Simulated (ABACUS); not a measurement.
## Electronic-structure run of Fe

System: Fe (Im-3m, 1 atom in the cell).
Method: Kohn-Sham DFT of a periodic cell, SCAN, SG15 ONCV 1.2 PBE, spin-polarised (ABACUS 3.10.1).

The structure derives from an entry of the Crystallography Open Database. It belongs to a series of runs on one base structure; here: bands on the converged density.

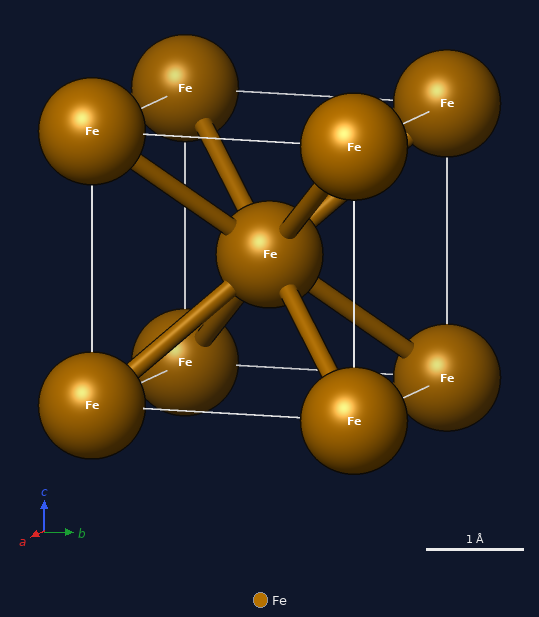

**Figure 1.** The input geometry (ball-and-stick view of the cell 2 times as large as that of the calculation, set on its symmetry axes, seen slightly off an axis). Near neighbours in the crystal (not all of them lie inside the picture): Fe has 8 Fe at 2.50 Å.

### Input file
```
INPUT_PARAMETERS
suffix              Fe
calculation         nscf
basis_type          lcao
pseudo_dir          ./
orbital_dir         ./
symmetry            -1
dft_functional      scan
ecutwfc             100.0
pseudo_rcut         10
nspin               2
nbands              20
ks_solver           genelpa
smearing_method     fd
smearing_sigma      0.00367493
scf_thr             1e-07
scf_nmax            100
mixing_type         broyden
mixing_beta         0.4
mixing_tau          1
init_chg            file
out_band            1
```

### File STRU
```
ATOMIC_SPECIES
Fe 55.8450 Fe_ONCV_PBE-1.2.upf

NUMERICAL_ORBITAL
Fe_confined-atom_7au_3s2p2d1f.orb

LATTICE_CONSTANT
1.8897261246

LATTICE_VECTORS
-1.4430000000 1.4430000000 1.4430000000
1.4430000000 -1.4430000000 1.4430000000
1.4430000000 1.4430000000 -1.4430000000

ATOMIC_POSITIONS
Direct

Fe
0.0
1
0.0000000000 0.0000000000 0.0000000000 1 1 1 mag 3
```

### File KPT
```
K_POINTS
8
Line
0.00000000 0.00000000 0.00000000 10 // G
0.50000000 -0.50000000 0.50000000 10 // H
0.00000000 0.00000000 0.50000000 10 // N
0.00000000 0.00000000 0.00000000 10 // G
0.25000000 0.25000000 0.25000000 10 // P
0.50000000 -0.50000000 0.50000000 1 // H
0.25000000 0.25000000 0.25000000 10 // P
0.00000000 0.00000000 0.50000000 1 // N
```

Run on 4 threads of Intel Xeon @ 2.50GHz (Skylake/Cascade Lake), 16 GiB of memory available, shared host.

Launch command:
```bash
OMP_NUM_THREADS=1 mpirun -np 4 abacus > log
```

### The program's output
```
ABACUS v3.10.1

               Atomic-orbital Based Ab-initio Computation at UStc

 ------------------------------------------------------------------------------------

 READING GENERAL INFORMATION
                           global_out_dir = OUT.Fe/
                           global_in_card = INPUT
                               pseudo_dir = ./
                              orbital_dir = ./
                                    DSIZE = 4
                                    GSIZE = 1

 READING UNITCELL INFORMATION
                                    ntype = 1
                  lattice constant (Bohr) = 1.88973
              lattice constant (Angstrom) = 1

 READING ATOM TYPE 1
                               atom label = Fe
                      L=0, number of zeta = 3
                      L=1, number of zeta = 2
                      L=2, number of zeta = 2
                      L=3, number of zeta = 1
             number of atom for this type = 1
               magnetization of element 1 = 3

                        TOTAL ATOM NUMBER = 1
DIRECT COORDINATES
    atom                   x                   y                   z     mag                  vx                  vy                  vz
taud_Fe1            0.0000000000        0.0000000000        0.0000000000  3.0000        0.0000000000        0.0000000000        0.0000000000

                          Volume (Bohr^3) = 81.1065
                             Volume (A^3) = 12.0187

 Lattice vectors: (Cartesian coordinate: in unit of a_0)
               -1.443              +1.443              +1.443
               +1.443              -1.443              +1.443
               +1.443              +1.443              -1.443
 Reciprocal vectors: (Cartesian coordinate: in unit of 2 pi/a_0)
                   +0             +0.3465             +0.3465
              +0.3465                  +0             +0.3465
              +0.3465             +0.3465                  +0
 The esolver type has been set to : ksdft_lcao

                PAO radial cut off (Bohr) = 10

 Read in pseudopotential file is Fe_ONCV_PBE-1.2.upf
                     pseudopotential type = NC
          exchange-correlation functional = PBE
                 nonlocal core correction = 0
                        valence electrons = 16
                                     lmax = 2
                           number of zeta = 0
                     number of projectors = 6
                           L of projector = 0
                           L of projector = 0
                           L of projector = 1
                           L of projector = 1
                           L of projector = 2
                           L of projector = 2
 XC functional updated to : scan
          exchange-correlation functional = SCAN
     initial pseudo atomic orbital number = 0
 The readin total magnetization is 3

 SETUP THE ELECTRONS NUMBER
            electron number of element Fe = 16
      total electron number of element Fe = 16
            AUTOSET number of electrons:  = 16
                           occupied bands = 8
                                   NLOCAL = 26
                                   NBANDS = 20
                                   NBANDS = 20
                                   NLOCAL = 26

%%%%%%%%%%%%%%%%%%%%%%%%%%%%%%%%%%%%%%%%%%%%%%%%%%%%%%%%%%%%%%%%%%%%%%%%%%%%%%%%%%%%%%%%%%%%%%%%%%%%%%%%%%
 Warning: the number of valence electrons in pseudopotential > 8 for Fe: [Ar] 3d6 4s2
 Pseudopotentials with additional electrons can yield (more) accurate outcomes, but may be less efficient.
 If you're confident that your chosen pseudopotential is appropriate, you can safely ignore this warning.
%%%%%%%%%%%%%%%%%%%%%%%%%%%%%%%%%%%%%%%%%%%%%%%%%%%%%%%%%%%%%%%%%%%%%%%%%%%%%%%%%%%%%%%%%%%%%%%%%%%%%%%%%%

 SETUP THE PLANE WAVE BASIS
 energy cutoff for charge/potential (unit:Ry) = 400
            fft grid for charge/potential = [ 32, 32, 32 ]
                        fft grid division = [ 4, 4, 4 ]
        big fft grid for charge/potential = [ 8, 8, 8 ]
                                     nbxx = 128
                                     nrxx = 8192

 SETUP PLANE WAVES FOR CHARGE/POTENTIAL
                    number of plane waves = 10889
                         number of sticks = 661

 PARALLEL PW FOR CHARGE/POTENTIAL
     PROC   COLUMNS(POT)             PW
        1            165           2722
        2            165           2723
        3            165           2722
        4            166           2722
 --------------- sum -------------------
        4            661          10889
                            number of |g| = 137
                                  max |g| = 36.0187
                                  min |g| = 0.240125

----------- Double Check Mixing Parameters Begin ------------
mixing_type: broyden
mixing_beta: 0.4
mixing_gg0: 1
mixing_gg0_min: 0.1
mixing_beta_mag: 1.6
mixing_gg0_mag: 0
mixing_ndim: 8
----------- Double Check Mixing Parameters End ------------

 SETUP K-POINTS
                                    nspin = 2
                                   nkstot = 62
K-POINTS DIRECT COORDINATES
 KPOINTS    DIRECT_X    DIRECT_Y    DIRECT_Z  WEIGHT
       1  0.00000000  0.00000000  0.00000000  1.0000
       2  0.05000000 -0.05000000  0.05000000  1.0000
       3  0.10000000 -0.10000000  0.10000000  1.0000
       4  0.15000000 -0.15000000  0.15000000  1.0000
       5  0.20000000 -0.20000000  0.20000000  1.0000
       6  0.25000000 -0.25000000  0.25000000  1.0000
       7  0.30000000 -0.30000000  0.30000000  1.0000
       8  0.35000000 -0.35000000  0.35000000  1.0000
       9  0.40000000 -0.40000000  0.40000000  1.0000
      10  0.45000000 -0.45000000  0.45000000  1.0000
      11  0.50000000 -0.50000000  0.50000000  1.0000
      12  0.45000000 -0.45000000  0.50000000  1.0000
      13  0.40000000 -0.40000000  0.50000000  1.0000
      14  0.35000000 -0.35000000  0.50000000  1.0000
      15  0.30000000 -0.30000000  0.50000000  1.0000
      16  0.25000000 -0.25000000  0.50000000  1.0000
      17  0.20000000 -0.20000000  0.50000000  1.0000
      18  0.15000000 -0.15000000  0.50000000  1.0000
      19  0.10000000 -0.10000000  0.50000000  1.0000
      20  0.05000000 -0.05000000  0.50000000  1.0000
      21  0.00000000  0.00000000  0.50000000  1.0000
      22  0.00000000  0.00000000  0.45000000  1.0000
      23  0.00000000  0.00000000  0.40000000  1.0000
      24  0.00000000  0.00000000  0.35000000  1.0000
      25  0.00000000  0.00000000  0.30000000  1.0000
      26  0.00000000  0.00000000  0.25000000  1.0000
      27  0.00000000  0.00000000  0.20000000  1.0000
      28  0.00000000  0.00000000  0.15000000  1.0000
      29  0.00000000  0.00000000  0.10000000  1.0000
      30  0.00000000  0.00000000  0.05000000  1.0000
[... 32 further k points ...]

           k-point number in this process = 62
       minimum distributed K point number = 62
                             nks(nspin=2) = 124
                          nkstot(nspin=2) = 124

[... K-POINTS CARTESIAN COORDINATES: 124 rows ...]

[... K-POINTS DIRECT COORDINATES: 124 rows ...]

 SETUP PLANE WAVES FOR WAVE FUNCTIONS
     energy cutoff for wavefunc (unit:Ry) = 100
              fft grid for wave functions = [ 32, 32, 32 ]
                    number of plane waves = 1865
                         number of sticks = 205

 PARALLEL PW FOR WAVE FUNCTIONS
     PROC   COLUMNS(POT)             PW
        1             51            466
        2             51            466
        3             52            467
        4             51            466
 --------------- sum -------------------
        4            205           1865

 SET NONLOCAL PSEUDOPOTENTIAL PROJECTORS
 max number of nonlocal projetors among all species is 6

 -------------------------------------------
 NONSELF-CONSISTENT
 -------------------------------------------

 SETUP SEARCHING RADIUS FOR PROGRAM TO SEARCH ADJACENT ATOMS
                  longest orb rcut (Bohr) = 7
   longest nonlocal projector rcut (Bohr) = 2.16
                     search radius (Bohr) = 18.3
              searching radius is (Bohr)) = 18.3
         searching radius unit is (Bohr)) = 1.89
                         PeriodicBoundary = 1
                        Radius(unit:lat0) = 9.7
                                   glayer = [ 6, 6, 6 ]
                             glayer_minus = [ 5, 5, 5 ]

Find the coordinate range of the input atom(unit:lat0).
                                  min_tau = [ -21.6, -21.6, -21.6 ]
                                  max_tau = [ 21.6, 21.6, 21.6 ]
                                BoxNumber = [ 11, 11, 11 ]

 SETUP EXTENDED REAL SPACE GRID FOR GRID INTEGRATION
                          real space grid = [ 32, 32, 32 ]
                 big cell numbers in grid = [ 8, 8, 8 ]
             meshcell numbers in big cell = [ 4, 4, 4 ]
                        extended fft grid = [ 15, 15, 15 ]
                dimension of extened grid = [ 39, 39, 39 ]
                            UnitCellTotal = 125
              Atom number in sub-FFT-grid = 1
    Local orbitals number in sub-FFT-grid = 26
                                ParaV.nnr = 51883
                                 init_chg = file
 try to read charge from file
 Read in the charge density: OUT.Fe//Fe-CHARGE-DENSITY.restart
 try to read kinetic energy density from file
 Read in the kinetic energy density: OUT.Fe//Fe-TAU-DENSITY.restart

 LCAO ALGORITHM --------------- ION=   1  ELEC=   1--------------------------------
[... levels at 124 k points of this process ...]

          total magnetism (Bohr mag/cell) = 2.81058
       absolute magnetism (Bohr mag/cell) = 3.11004
                        nelec for spin up = 9.40529
                      nelec for spin down = 6.59471

 Density error is 0.00000000000
----------------------------------------------------------
     Energy           Rydberg                 eV
----------------------------------------------------------
 E_KohnSham     -236.6897125444      -3220.3287485854
 E_KS(sigma->0) -236.6892565999      -3220.3225451423
 E_Harris       -236.6897125444      -3220.3287485854
 E_band         -18.1817030163       -247.3747603661
 E_one_elec     -97.9204034910       -1332.2754379373
 E_Hartree      57.1889300521        778.0953112319
 E_xc           -25.1310458216       -341.9254198725
 E_Ewald        -170.8262813948      -2324.2107951213
 E_entropy(-TS) -0.0009118890        -0.0124068862
 E_descf        0.0000000000         0.0000000000
 E_exx          0.0000000000         0.0000000000
 E_Fermi        1.3647858081         18.5688635394
----------------------------------------------------------

 charge density convergence is achieved
 final etot is -3220.3287486 eV
 EFERMI = 18.568863539 eV

 STATE ENERGY(eV) AND OCCUPATIONS    NSPIN == 2
SPIN UP :
 1/62 kpoint (Cartesian) = 0.0000 0.0000 0.0000 (351 pws)
       1       -73.9702      0.0161290
       2       -39.3631      0.0161290
       3       -39.3631      0.0161290
       4       -39.3631      0.0161290
       5        9.31051      0.0161290
       6        14.5024      0.0161290
       7        14.5024      0.0161290
       8        14.5024      0.0161290
       9        15.6764      0.0161290
      10        15.6764      0.0161290
      11        43.5761        0.00000
      12        43.5761        0.00000
      13        43.5761        0.00000
      14        50.6988        0.00000
      15        50.6988        0.00000
      16        50.6988        0.00000
      17        51.6935        0.00000
      18        51.6935        0.00000
      19        51.6935        0.00000
      20        61.3561        0.00000

 2/62 kpoint (Cartesian) = 0.0000 0.034650 0.0000 (348 pws)
       1       -73.9671      0.0161290
       2       -39.3738      0.0161290
       3       -39.3687      0.0161290
       4       -39.3687      0.0161290
       5        9.51604      0.0161290
       6        14.5036      0.0161290
       7        14.5036      0.0161290
       8        14.5536      0.0161290
       9        15.5957      0.0161290
      10        15.7068      0.0161290
      11        42.5972        0.00000
      12        43.1952        0.00000
      13        43.1952        0.00000
      14        48.5490        0.00000
      15        48.5490        0.00000
      16        48.5754        0.00000
      17        51.7143        0.00000
      18        54.9214        0.00000
      19        54.9214        0.00000
      20        61.9473        0.00000

 3/62 kpoint (Cartesian) = 0.0000 0.069300 0.0000 (346 pws)
       1       -73.9580      0.0161290
       2       -39.4032      0.0161290
       3       -39.3848      0.0161290
       4       -39.3848      0.0161290
       5        10.1133      0.0161290
       6        14.5181      0.0161290
       7        14.5181      0.0161290
       8        14.7029      0.0161290
       9        15.3599      0.0161290
      10        15.7990      0.0161290
      11        40.4001        0.00000
      12        41.6783        0.00000
      13        41.6783        0.00000
      14        44.9528        0.00000
      15        47.9593        0.00000
      16        47.9593        0.00000
      17        51.8069        0.00000
      18        58.9579        0.00000
      19        58.9579        0.00000
      20        63.9558        0.00000

 4/62 kpoint (Cartesian) = 0.0000 0.10395 0.0000 (342 pws)
       1       -73.9442      0.0161290
       2       -39.4449      0.0161290
       3       -39.4102      0.0161290
       4       -39.4102      0.0161290
       5        11.0298      0.0161290
       6        14.5743      0.0161290
       7        14.5743      0.0161290
       8        14.9370      0.0161290
       9        14.9891      0.0161290
      10        15.9718      0.0161290
      11        38.1780        0.00000
      12        39.3972        0.00000
      13        39.3972        0.00000
      14        41.8072        0.00000
      15        49.0539        0.00000
      16        49.0539        0.00000
      17        52.0439        0.00000
      18        63.1394        0.00000
      19        63.1394        0.00000
      20        67.1165        0.00000

 5/62 kpoint (Cartesian) = 0.0000 0.13860 0.0000 (344 pws)
       1       -73.9272      0.0161290
       2       -39.4904      0.0161290
       3       -39.4428      0.0161290
       4       -39.4428      0.0161290
       5        12.0795      0.0161290
       6        14.5186      0.0161290
       7        14.7061      0.0161290
       8        14.7061      0.0161290
       9        15.2351      0.0161290
      10        16.3354      0.0161290
      11        36.4318        0.00000
      12        36.9833        0.00000
      13        36.9833        0.00000
      14        39.4247        0.00000
      15        51.2032        0.00000
      16        51.2032        0.00000
      17        52.5049        0.00000
      18        65.3189        0.00000
      19        67.5456        0.00000
      20        67.5456        0.00000

 6/62 kpoint (Cartesian) = 0.0000 0.17325 0.0000 (341 pws)
       1       -73.9088      0.0161290
       2       -39.5316      0.0161290
       3       -39.4795      0.0161290
       4       -39.4795      0.0161290
       5        12.8792      0.0161290
       6        13.9960      0.0161290
       7        14.9404      0.0161290
       8        14.9404      0.0161290
       9        15.5694      0.0161290
      10        17.2003      0.0161290
      11        34.6473        0.00000
      12        34.6473        0.00000
      13        35.1672        0.00000
      14        37.7865        0.00000
      15        53.2476        0.00000
      16        54.2589        0.00000
      17        54.2589        0.00000
      18        59.7242        0.00000
      19        66.3618        0.00000
      20        72.2983        0.00000

[... levels at 118 further k points ...]

 --------------------------------------------
 !FINAL_ETOT_IS -3220.328748585409 eV
 --------------------------------------------

 Output bands in file: OUT.Fe/BANDS_1.dat

 Output bands in file: OUT.Fe/BANDS_2.dat
```

### Standard output
```
ABACUS v3.10.1

               Atomic-orbital Based Ab-initio Computation at UStc

 dft_functional readin is: scan
 dft_functional in pseudopot file is: PBE
 Please make sure this is what you need

%%%%%%%%%%%%%%%%%%%%%%%%%%%%%%%%%%%%%%%%%%%%%%%%%%%%%%%%%%%%%%%%%%%%%%%%%%%%%%%%%%%%%%%%%%%%%%%%%%%%%%%%%
 Warning: the number of valence electrons in pseudopotential > 8 for Fe: [Ar] 3d6 4s2
 Pseudopotentials with additional electrons can yield (more) accurate outcomes, but may be less efficient.
 If you're confident that your chosen pseudopotential is appropriate, you can safely ignore this warning.
%%%%%%%%%%%%%%%%%%%%%%%%%%%%%%%%%%%%%%%%%%%%%%%%%%%%%%%%%%%%%%%%%%%%%%%%%%%%%%%%%%%%%%%%%%%%%%%%%%%%%%%%%

 UNIFORM GRID DIM        : 32 * 32 * 32
 UNIFORM GRID DIM(BIG)   : 8 * 8 * 8
 ---------------------------------------------------------
 ---------------------------------------------------------
 SPIN    KPOINTS         PROCESSORS  THREADS     NBASE
 2       124             4           4           26
 ---------------------------------------------------------
 Use Systematically Improvable Atomic bases
 ---------------------------------------------------------
 ELEMENT ORBITALS        NBASE       NATOM       XC
 Fe      3s2p2d1f-7au    26          1
 ---------------------------------------------------------
 Initial plane wave basis and FFT box
 ---------------------------------------------------------
 -------------------------------------------
 NONSELF-CONSISTENT :
 -------------------------------------------
 START CHARGE      : file
 ITER      TMAG       AMAG        ETOT/eV          EDIFF/eV         DRHO         DKIN     TIME/s
 GE1      2.81e+00   3.11e+00  -3.22032875e+03   0.00000000e+00   0.0000e+00   0.0000e+00   2.90
```

### Results in brief

| quantity | value |
| --- | --- |
| outcome | converged |
| space group (tolerance 0.01 Å) | Im-3m (229) |
| electrons treated | 16 |
| Fermi energy of the self-consistent step | 18.138 eV |
| net moment of the cell | 2.81 μB |
| integrated absolute moment | 3.11 μB |
| wall time | 3.5 s (CPU time 13 s) |
| peak memory | 0.36 GiB |

### Notes

Points of doubt noted for this run: home made orbitals.
